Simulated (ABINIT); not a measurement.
Optical-spectrum calculation of CuO (part 1 of 2)

- system: CuO (C2/c, 4 atoms in the cell)
- method: Kohn-Sham DFT of a periodic cell, LDA, PseudoDojo NC SR LDA v0.4.1 standard, no spin polarisation (ABINIT 10.8.3)

The structure derives from an entry of the Crystallography Open Database.

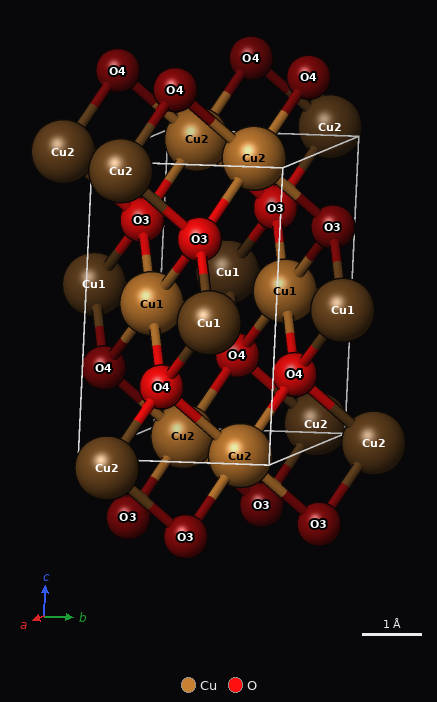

Fig. 1: The input geometry (ball-and-stick view of the cell 2 times as large as that of the calculation, set on its symmetry axes, seen slightly off an axis; neighbours outside the cell are drawn fainter; atoms are numbered from 1 in the order of the input). An atom can appear more than once, as a periodic image. Near neighbours in the periodic cell (some may lie outside the picture): Cu has 4 O at 1.95 to 1.96 Å; O has 4 Cu at 1.95 to 1.96 Å.

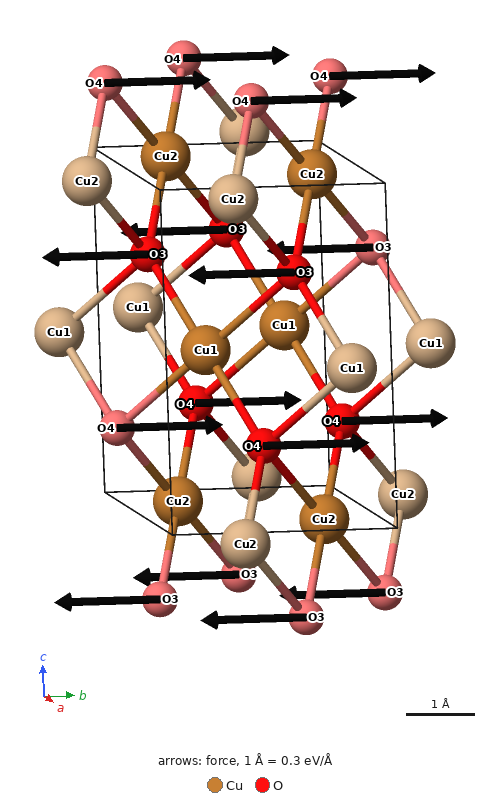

Fig. 2: Forces on the atoms as black arrows (ball-and-stick view of the cell 2 times as large as that of the calculation, set on its symmetry axes, seen slightly off an axis; neighbours outside the cell are drawn fainter; atoms are numbered from 1 in the order of the input). The largest act on O3, O4 (0.48 eV/Å). The geometry is not a stationary point of this energy.

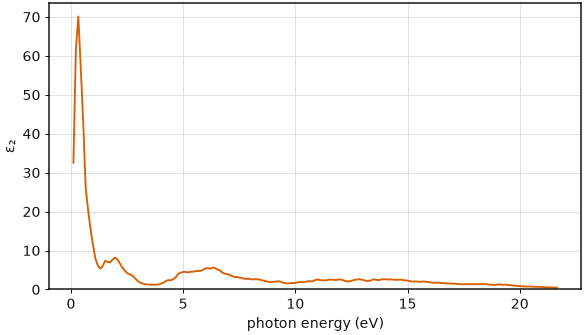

Fig. 3: Imaginary part of the dielectric function (first component that the program prints). The highest peak, 70.1, lies at 0.33 eV.

The input that produced these results follows, with the program's output.

### The input
```
# Datasets
ndtset 3

# Pseudopotentials
pp_dirpath "./"
pseudos "Cu.upf, O.upf"

# Structure
acell 3*1.0
rprim
     4.4254551250    -3.2338883171     0.0000000000
     4.4254551250     3.2338883171     0.0000000000
    -1.6063190351     0.0000000000     9.5579879301
ntypat 2
znucl 29 8
natom 4
typat 1 1 2 2
chkprim 0
chksymtnons 0
tolsym 1.0e-6
xred
            1/2            0.0            1/2
            0.0            1/2            0.0
   0.4184000000   0.5816000000            3/4
   0.5816000000   0.4184000000            1/4

# Plane-wave basis
ecut 46.0

# k points
ngkpt 12 12 6
nshiftk 1
shiftk 0.0 0.0 0.0
istwfk *1

# Exchange and correlation
ixc 7

# Bands and occupations
occopt 3
tsmear 0.05 eV

# SCF cycle
nstep 80

# Output
iomode 3
prteig 0
prtebands 0

# Dataset 1: ground state
nband1 30
tolvrs1 1.0e-12
prtden1 1
prtwf1 0
kptopt1 1

# Dataset 2: empty bands at fixed density
iscf2 -3
getden2 1
nband2 35
nbdbuf2 4
tolwfr2 1.0e-12
nstep2 120
prtden2 0
kptopt2 1

# Dataset 3: wave functions and velocity matrix elements in the full zone
optdriver3 8
wfk_task3 "wfk_optics_fullbz"
getwfk3 2
nband3 31
kptopt3 1
prtevk3 1
inclvkb3 2
```

### File optic.abi
```
&FILES
 ddkfile_1 = 'runo_DS3_1_EVK.nc',
 ddkfile_2 = 'runo_DS3_2_EVK.nc',
 ddkfile_3 = 'runo_DS3_3_EVK.nc',
 wfkfile = 'runo_DS3_WFK.nc'
/
&PARAMETERS
 broadening = 0.003675,
 domega = 0.002,
 maxomega = 0.8,
 scissor = 0.000000,
 tolerance = 0.002
/
&COMPUTATIONS
 num_lin_comp = 3,
 lin_comp = 11,22,33,
 num_nonlin_comp = 0
/
```

Run as:
```bash
mpirun --bind-to none -np 4 abinit run.abi > log 2>&1
optic optic.abi > optic.log 2>&1
```

### Output
```
.Version 10.8.3 of ABINIT
 DATASET    1 : space group C2/c (# 15); Bravais mC (1-face-center monocl.)
================================================================================
 Values of the parameters that define the memory need for DATASET  1.
     intxc =       0    ionmov =       0      iscf =       7    lmnmax =       6
     lnmax =       6     mgfft =      60  mpssoang =       3    mqgrid =    3001
     natom =       4  nloc_mem =       1    nspden =       1   nspinor =       1
    nsppol =       1      nsym =       4    n1xccc =    2501    ntypat =       2
    occopt =       3   xclevel =       1
       mpw =        4107          nfft =       77760          nkpt =         242
================================================================================
================================================================================

 DATASET    2 : space group C2/c (# 15); Bravais mC (1-face-center monocl.)
================================================================================
 Values of the parameters that define the memory need for DATASET  2.
     intxc =       0    ionmov =       0      iscf =      -3    lmnmax =       6
     lnmax =       6     mgfft =      60  mpssoang =       3    mqgrid =    3001
     natom =       4  nloc_mem =       1    nspden =       1   nspinor =       1
    nsppol =       1      nsym =       4    n1xccc =    2501    ntypat =       2
    occopt =       3   xclevel =       1
       mpw =        4107          nfft =       77760          nkpt =         242
================================================================================
================================================================================

 DATASET    3 : space group C2/c (# 15); Bravais mC (1-face-center monocl.)
================================================================================
 Values of the parameters that define the memory need for DATASET  3.
     intxc =       0    ionmov =       0      iscf =       7    lmnmax =       6
     lnmax =       6     mgfft =      60  mpssoang =       3    mqgrid =    3001
     natom =       4  nloc_mem =       1    nspden =       1   nspinor =       1
    nsppol =       1      nsym =       4    n1xccc =    2501    ntypat =       2
    occopt =       3   xclevel =       1
       mpw =        4107          nfft =       77760          nkpt =         242
================================================================================
================================================================================

--------------------------------------------------------------------------------
------------- Echo of variables that govern the present computation ------------
--------------------------------------------------------------------------------
 -outvars: echo values of preprocessed input variables --------
            acell      1.0000000000E+00  1.0000000000E+00  1.0000000000E+00 Bohr
              amu      6.35460000E+01  1.59994000E+01
          chkprim           0
      chksymtnons           0
             ecut      4.60000000E+01 Hartree
           getden1          0
           getden2          1
           getden3          0
           getwfk1          0
           getwfk2          0
           getwfk3          2
             iscf1          7
             iscf2         -3
             iscf3          7
                       outvar_i_n : Printing only first  50 k-points.
              ixc           7
           jdtset        1    2    3
                       outvar_i_n : Printing only first  50 k-points.
         kptrlatt       12    0    0      0   12    0      0    0    6
          kptrlen      5.81521641E+01
            natom           4
            nband1         30
            nband2         35
            nband3         31
           nbdbuf1          0
           nbdbuf2          4
           nbdbuf3          0
           ndtset           3
            ngfft          36      36      60
             nkpt         242
            nstep1         80
            nstep2        120
            nstep3         80
             nsym           4
           ntypat           2
                       prtocc : prtvol=0, do not print more k-points.
                       prtocc : prtvol=0, do not print more k-points.
                       prtocc : prtvol=0, do not print more k-points.
           occopt           3
        optdriver1          0
        optdriver2          0
        optdriver3          8
           prtden1          1
           prtden2          0
           prtden3          1
        prtebands           0
           prteig           0
           prtevk1          0
           prtevk2          0
           prtevk3          1
            prtwf1          0
            prtwf2          1
            prtwf3          1
            rprim      4.4254551250E+00 -3.2338883171E+00  0.0000000000E+00
                       4.4254551250E+00  3.2338883171E+00  0.0000000000E+00
                      -1.6063190351E+00  0.0000000000E+00  9.5579879301E+00
          spgroup          15
           tolsym      1.00000000E-06
           tolvrs1     1.00000000E-12
           tolvrs2     0.00000000E+00
           tolvrs3     0.00000000E+00
           tolwfr1     0.00000000E+00
           tolwfr2     1.00000000E-12
           tolwfr3     0.00000000E+00
           tsmear      1.83746611E-03 Hartree
            typat      1  1  2  2
         wfk_task1          0
         wfk_task2          0
         wfk_task3          7
                       outvars : Printing only first  50 k-points.
           xangst      7.4591128610E-01 -8.5564999943E-01  2.5289346956E+00
                       1.1709249992E+00  8.5564999943E-01  0.0000000000E+00
                       1.7043294288E+00  2.7928415981E-01  3.7934020434E+00
                       2.1293431419E+00 -2.7928415981E-01  1.2644673478E+00
            xcart      1.4095680449E+00 -1.6169441585E+00  4.7789939650E+00
                       2.2127275625E+00  1.6169441585E+00  0.0000000000E+00
                       3.2207158487E+00  5.2777057335E-01  7.1684909476E+00
                       4.0238753662E+00 -5.2777057335E-01  2.3894969825E+00
             xred      5.0000000000E-01 -1.0728731168E-17  5.0000000000E-01
                      -7.0879119052E-18  5.0000000000E-01  0.0000000000E+00
                       4.1840000000E-01  5.8160000000E-01  7.5000000000E-01
                       5.8160000000E-01  4.1840000000E-01  2.5000000000E-01
            znucl       29.00000    8.00000

================================================================================

 chkinp: Checking input parameters for consistency, jdtset=   1.

 chkinp: Checking input parameters for consistency, jdtset=   2.

 chkinp: Checking input parameters for consistency, jdtset=   3.

================================================================================
== DATASET  1 ==================================================================

--- !DatasetInfo
iteration_state: {dtset: 1, }
dimensions: {natom: 4, nkpt: 242, mband: 30, nsppol: 1, nspinor: 1, nspden: 1, mpw: 4107, }
cutoff_energies: {ecut:  46.0, pawecutdg:  -1.0, }
electrons: {nelect:   5.00000000E+01, charge:   0.00000000E+00, occopt:   3.00000000E+00, tsmear:   1.83746611E-03, }
meta: {optdriver: 0, ionmov: 0, optcell: 0, iscf: 7, paral_kgb: 0, }
...

 Exchange-correlation functional for the present dataset will be:
  LDA: Perdew-Wang 92 LSD fit to Ceperley-Alder data - ixc=7
  J.P.Perdew and Y.Wang, PRB 45, 13244 (1992)

 Real(R)+Recip(G) space primitive vectors, cartesian coordinates (Bohr,Bohr^-1):
 R(1)=  4.4254551 -3.2338883  0.0000000  G(1)=  0.1129827 -0.1546126  0.0189879
 R(2)=  4.4254551  3.2338883  0.0000000  G(2)=  0.1129827  0.1546126  0.0189879
 R(3)= -1.6063190  0.0000000  9.5579879  G(3)=  0.0000000  0.0000000  0.1046245
 Unit cell volume ucvol=  2.7357691E+02 bohr^3
 Angles (23,13,12)=  9.76901193E+01  9.76901193E+01  7.23147146E+01 degrees

 getcut: wavevector=  0.0000  0.0000  0.0000  ngfft=  36  36  60
         ecut(hartree)=     46.000   => boxcut(ratio)=   2.02805

--- Pseudopotential description ------------------------------------------------
- pspini: atom type   1  psp file is ./Cu.upf
  29.00000  19.00000  180309                  znucl, zion, pspdat
12 -1012 2 -1 1456                            pspcod,pspxc,lmax,lloc,mmax
     nproj     2     2     2

- pspini: atom type   2  psp file is ./O.upf
   8.00000   6.00000  201201                  znucl, zion, pspdat
12 -1012 2 -1 926                             pspcod,pspxc,lmax,lloc,mmax
     nproj     2     2     1

   2.80337042E+03                                ecore*ucvol(ha*bohr**3)
--------------------------------------------------------------------------------

================================================================================

--- !BeginCycle
iteration_state: {dtset: 1, }
solver: {iscf: 7, nstep: 80, nline: 4, wfoptalg: 0, }
tolerances: {tolvrs: 1.00E-12, }
...

     iter   Etot(hartree)      deltaE(h)  residm     vres2
 ETOT  1  -408.82289719846    -4.088E+02 4.252E-01 7.444E+03
 ETOT  2  -406.67468763038     2.148E+00 2.030E-01 2.362E+04
 ETOT  3  -411.52026079082    -4.846E+00 9.042E-02 1.344E+03
 ETOT  4  -411.73581118863    -2.156E-01 9.990E-02 5.365E+02
 ETOT  5  -411.82916913125    -9.336E-02 7.440E-03 1.326E+02
 ETOT  6  -411.86050360046    -3.133E-02 5.882E-03 3.040E+00
 ETOT  7  -411.86118480969    -6.812E-04 2.059E-03 3.789E-01
 ETOT  8  -411.86128758309    -1.028E-04 1.300E-03 4.058E-04
 ETOT  9  -411.86128741804     1.651E-07 5.501E-04 1.442E-03
 ETOT 10  -411.86128777798    -3.599E-07 2.620E-04 7.767E-07
 ETOT 11  -411.86128777843    -4.489E-10 3.049E-04 1.191E-07
 ETOT 12  -411.86128777846    -3.149E-11 1.840E-04 1.057E-09
 ETOT 13  -411.86128777846    -1.137E-12 4.740E-04 7.973E-11
 ETOT 14  -411.86128777846     4.775E-12 2.129E-04 3.052E-12
 ETOT 15  -411.86128777846     5.684E-13 4.881E-04 6.042E-14

 At SCF step   15       vres2   =  6.04E-14 < tolvrs=  1.00E-12 =>converged.

 Cartesian components of stress tensor (hartree/bohr^3)
  sigma(1 1)=  3.68727165E-04  sigma(3 2)=  0.00000000E+00
  sigma(2 2)=  1.91767849E-04  sigma(3 1)= -1.29967474E-05
  sigma(3 3)=  4.27664586E-04  sigma(2 1)=  0.00000000E+00
```
